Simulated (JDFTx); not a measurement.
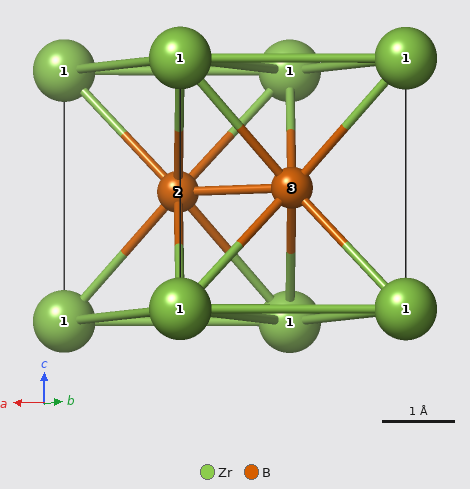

The input geometry (ball-and-stick view of the cell of the calculation, seen at an oblique angle; atoms are numbered from 1 in the order of the input). An atom can appear more than once, as a periodic image.

## Density-of-states run of ZrB₂

- system: ZrB₂ (P6/mmm, 3 atoms in the cell)
- method: Kohn-Sham DFT of a periodic cell, PBE, DFT+U, PseudoDojo-SR-PBE-0.5-standard, no spin polarisation (JDFTx 1.7.0 (patched build))

The structure derives from an entry of the Crystallography Open Database.

Input file:
```
lattice \
    5.9904318151    -2.9952159075     0.0000000000 \
    0.0000000000     5.1878661315     0.0000000000 \
    0.0000000000     0.0000000000     6.6764023983
coords-type Lattice
ion Zr     0.0000000000     0.0000000000     0.0000000000 1
ion B      0.6666666667     0.3333333333     0.5000000000 1
ion B      0.3333333333     0.6666666667     0.5000000000 1

ion-species pseudo/Zr.upf
ion-species pseudo/B.upf
elec-cutoff 38 304
elec-ex-corr gga-PBE
kpoint-folding 10 10 8
elec-smearing Fermi 0.0018374661
elec-n-bands 15
add-U Zr d 0.293995
electronic-SCF nIterations 100 energyDiffThreshold 1e-08
electronic-minimize nIterations 30 energyDiffThreshold 1e-7
converge-empty-states yes
forces-output-coords Cartesian
density-of-states Esigma 0.002 \
  Total \
  OrthoOrbital Zr 1 1s \
  OrthoOrbital Zr 1 2s \
  OrthoOrbital Zr 1 p \
  OrthoOrbital Zr 1 d \
  OrthoOrbital B 1 s \
  OrthoOrbital B 1 p \
  OrthoOrbital B 2 s \
  OrthoOrbital B 2 p

dump-name run.$VAR
dump End Ecomponents EigStats BandEigs Kpoints Forces Stress DOS ElecDensity Dtot KEdensity
```

Launch command:
```bash
jdftx -c 1 -i ZrB2.in -o ZrB2.out
```

The program's output:
```
*************** JDFTx 1.7.0 (patched build) ***************

Input parsed successfully to the following command list (including defaults):
[... the input with its defaults ...]

---------- Setting up symmetries ----------

Found 24 point-group symmetries of the bravais lattice
Found 24 space-group symmetries with basis
Applied RMS atom displacement 2.82392e-10 bohrs to make symmetries exact.

---------- Initializing the Grid ----------
R =
[      5.99043     -2.99522            0  ]
[            0      5.18787            0  ]
[            0            0       6.6764  ]
unit cell volume = 207.486
G =
[    1.04887   0.605565         -0  ]
[          0    1.21113          0  ]
[          0         -0   0.941103  ]
Minimum fftbox size, Smin = [  48  48  56  ]
Chosen fftbox size, S = [  48  48  56  ]

---------- Initializing tighter grid for wavefunction operations ----------
R =
[      5.99043     -2.99522            0  ]
[            0      5.18787            0  ]
[            0            0       6.6764  ]
unit cell volume = 207.486
G =
[    1.04887   0.605565         -0  ]
[          0    1.21113          0  ]
[          0         -0   0.941103  ]
Minimum fftbox size, Smin = [  36  36  40  ]
Chosen fftbox size, S = [  36  36  40  ]

---------- Exchange Correlation functional ----------
Initalized PBE GGA exchange.
Initalized PBE GGA correlation.

---------- Setting up pseudopotentials ----------
Width of ionic core gaussian charges (only for fluid interactions / plotting) set to 0

Reading pseudopotential file 'pseudo/Zr.upf':
  'Zr' pseudopotential, 'PBE' functional
  Generated using ONCVPSP code by D. R. Hamann
  12 valence electrons, 4 orbitals, 6 projectors, 1001 radial grid points, with lMax = 2
    4S    l: 0   occupation:  2.0   eigenvalue: -2.003021
    4P    l: 1   occupation:  6.0   eigenvalue: -1.192945
    4D    l: 2   occupation:  2.0   eigenvalue: -0.132262
    5S    l: 0   occupation:  2.0   eigenvalue: -0.163149
  Core radius for overlap checks: 1.48 bohrs.

Reading pseudopotential file 'pseudo/B.upf':
  'B' pseudopotential, 'PBE' functional
  Generated using ONCVPSP code by D. R. Hamann
  3 valence electrons, 2 orbitals, 4 projectors, 1001 radial grid points, with lMax = 1
    2S    l: 0   occupation:  2.0   eigenvalue: -0.347027
    2P    l: 1   occupation:  1.0   eigenvalue: -0.132548
  Core radius for overlap checks: 1.18 bohrs.

Initialized 2 species with 3 total atoms.

Folded 1 k-points by 10x10x8 to 800 k-points.

---------- Setting up k-points, bands, fillings ----------
Reduced to 70 k-points under symmetry.
Computing the number of bands and number of electrons
Calculating initial fillings.
nElectrons:  18.000000   nBands: 15   nStates: 70

----- Setting up reduced wavefunction bases (one per k-point) -----
average nbasis = 2320.776 , ideal nbasis = 2321.447

----- Initializing Supercell corresponding to k-point mesh -----
Lattice vector linear combinations in supercell:
[  10   0   0  ]
[   0  10   0  ]
[   0   0   8  ]
Supercell lattice vectors:
[  59.9043  -29.9522  0  ]
[  0  51.8787  0  ]
[  0  0  53.4112  ]

---------- Setting up ewald sum ----------
Optimum gaussian width for ewald sums = 1.966616 bohr.
Real space sum over 1089 unit cells with max indices [  5  5  4  ]
Reciprocal space sum over 2535 terms with max indices [  6  6  7  ]

---------- Allocating electronic variables ----------
Initializing wave functions:  linear combination of atomic orbitals
Zr pseudo-atom occupations:   s ( 2 2 )  p ( 6 )  d ( 2 )
B pseudo-atom occupations:   s ( 2 )  p ( 1 )
	FillingsUpdate:  mu: +0.565089144  nElectrons: 18.000000
LCAOMinimize: Iter:   0  F: -52.7086848823954455  |grad|_K:  2.929e-03  alpha:  1.000e+00
	FillingsUpdate:  mu: +0.580629610  nElectrons: 18.000000
LCAOMinimize: Iter:   1  F: -52.7573633969735667  |grad|_K:  6.869e-04  alpha:  3.487e-01  linmin: -3.534e-01  cgtest:  9.144e-01
LCAOMinimize: Encountered beta<0, resetting CG.
[... 11 lines of inner loops ...]
LCAOMinimize: Iter:   7  F: -52.7603412874753417  |grad|_K:  3.548e-07  alpha:  1.240e+00  linmin: -9.213e-04  cgtest:  7.726e-03
	FillingsUpdate:  mu: +0.586392755  nElectrons: 18.000000
LCAOMinimize: Iter:   8  F: -52.7603412887804524  |grad|_K:  1.785e-07  alpha:  8.204e-01  linmin: -5.454e-05  cgtest: -1.135e-03
LCAOMinimize: Converged (|Delta F|<1.000000e-06 for 2 iters).

-------- Electronic minimization -----------
Will mix electronic density at each iteration.
	FillingsUpdate:  mu: +0.586392755  nElectrons: 18.000000
	FillingsUpdate:  mu: +0.575436593  nElectrons: 18.000000
SCF: Cycle:  0   F: -52.813385843973855   dF: -5.304e-02   |Residual|: 2.957e-02   |deigs|: 1.964e-02
	FillingsUpdate:  mu: +0.573536405  nElectrons: 18.000000
SCF: Cycle:  1   F: -52.814455480422701   dF: -1.070e-03   |Residual|: 1.524e-02   |deigs|: 4.794e-03
	FillingsUpdate:  mu: +0.572477006  nElectrons: 18.000000
SCF: Cycle:  2   F: -52.814539309086214   dF: -8.383e-05   |Residual|: 6.631e-03   |deigs|: 2.049e-03
	FillingsUpdate:  mu: +0.572298399  nElectrons: 18.000000
SCF: Cycle:  3   F: -52.814549809068950   dF: -1.050e-05   |Residual|: 1.494e-03   |deigs|: 7.309e-04
	FillingsUpdate:  mu: +0.572309435  nElectrons: 18.000000
SCF: Cycle:  4   F: -52.814550719913555   dF: -9.108e-07   |Residual|: 6.824e-04   |deigs|: 2.305e-04
	FillingsUpdate:  mu: +0.572404966  nElectrons: 18.000000
SCF: Cycle:  5   F: -52.814551179041125   dF: -4.591e-07   |Residual|: 2.021e-04   |deigs|: 1.937e-04
	FillingsUpdate:  mu: +0.572410132  nElectrons: 18.000000
SCF: Cycle:  6   F: -52.814551266817475   dF: -8.778e-08   |Residual|: 9.193e-05   |deigs|: 1.037e-04
	FillingsUpdate:  mu: +0.572403754  nElectrons: 18.000000
SCF: Cycle:  7   F: -52.814551301013935   dF: -3.420e-08   |Residual|: 5.444e-05   |deigs|: 2.297e-04
	FillingsUpdate:  mu: +0.572407222  nElectrons: 18.000000
SCF: Cycle:  8   F: -52.814551310941880   dF: -9.928e-09   |Residual|: 2.223e-05   |deigs|: 9.593e-05
	FillingsUpdate:  mu: +0.572408580  nElectrons: 18.000000
SCF: Cycle:  9   F: -52.814551314892000   dF: -3.950e-09   |Residual|: 7.125e-06   |deigs|: 7.604e-05
SCF: Converged (|Delta E|<1.000000e-08 for 2 iters).

Setting wave functions to eigenvectors of Hamiltonian
Converging empty states (this may take a while):
EmptyStates: None of the convergence criteria satisfied.
|deigs|: 1.101e-03

# Stress tensor in Cartesian coordinates [Eh/a0^3]:
[  0.000184426            0            0  ]
[            0  0.000184426            0  ]
[            0            0  0.000244454  ]

# Ionic positions in lattice coordinates:
ion Zr   0.000000000000000   0.000000000000000   0.000000000000000 1
ion B   0.666666666666667   0.333333333333333   0.500000000000000 1
ion B   0.333333333333333   0.666666666666667   0.500000000000000 1

# Forces in Cartesian coordinates:
force Zr   0.000000000000000   0.000000000000000   0.000000000000000 1
force B   0.000000000000000  -0.000000000000000   0.000000000000000 1
force B   0.000000000000000  -0.000000000000000   0.000000000000000 1

# Energy components:
   Eewald =      -48.2953939843559468
       EH =        6.2508195548854291
     Eloc =      -25.9897449278998991
      Enl =        5.3736634455336976
      Exc =      -12.5702555492282446
 Exc_core =        3.4402916670618344
       KE =       18.6187266440315646
        U =        0.3575513236118427
-------------------------------------
     Etot =      -52.8143418263597226
       TS =        0.0002094885322744
-------------------------------------
        F =      -52.8145513148920003

IonicMinimize: Iter:   0  F: -52.814551314892000  |grad|_K:       -nan
IonicMinimize: None of the convergence criteria satisfied after 0 iterations.

#--- Lowdin population analysis ---
# oxidation-state Zr +0.656
# oxidation-state B -0.314 -0.314

Dumping 'run.eigStats' ...
	eMin: -1.194795 at state 0 ( [ +0.000000 +0.000000 +0.000000 ] spin 0 )
	HOMO: +0.572096 at state 32 ( [ +0.100000 +0.100000 +0.250000 ] spin 0 )
	mu  : +0.572408
	LUMO: +0.573435 at state 8 ( [ +0.000000 +0.100000 +0.375000 ] spin 0 )
	eMax: +0.983133 at state 65 ( [ +0.300000 +0.300000 +0.000000 ] spin 0 )
	HOMO-LUMO gap: +0.001340
	Optical gap  : +0.024959 at state 50 ( [ +0.200000 +0.200000 +0.000000 ] spin 0 )

WARNING: weighted densities of states are not symmetrized: those that the symmetries change (such as of
a px orbital, of one of several like atoms, of a slice or a sphere) need 'symmetries none'.
WARNING: the last solve of the electrons (or of bands or displaced states from it) ended unconverged.
Done!
```

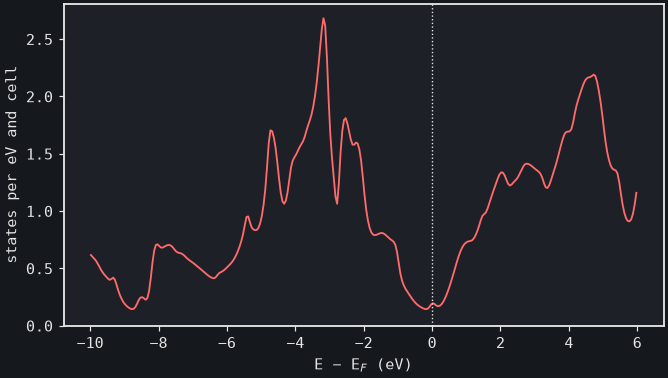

Density of states from the levels on the mesh of the run, whose fine structure reflects that mesh, with energies from the Fermi level of the run. At the top of the window the curve may fall because the computed bands end.

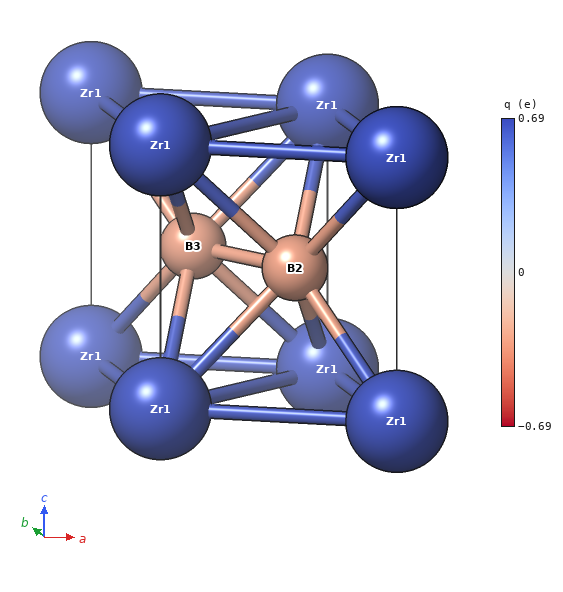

Löwdin charges, as the colour of each atom (ball-and-stick view of the cell of the calculation, seen slightly off an axis; atoms are numbered from 1 in the order of the input). By element: Zr +0.66 and B −0.31 e.

Results in brief:

- outcome: converged
- space group (tolerance 0.01 Å): P6/mmm (191)
- electrons treated: 18
- free energy: −1437.1572 eV
- Fermi energy: 15.576 eV
- gap on the k-point mesh: none (metallic)
- pressure: −6.01 GPa
- largest force (length of the vector): under 0.001 eV/Å
- hardware: 1 thread of AMD EPYC (Zen 3), 32 GiB of memory available, shared host
- wall time: 84 s
- peak memory: 0.17 GiB

Remarks:

Notes on the run: WARNING: the last solve of the electrons (or of bands or displaced states from it) ended unconverged. The cell is under a tension of 6.0 GPa at this level, so it is not at its volume of zero pressure.
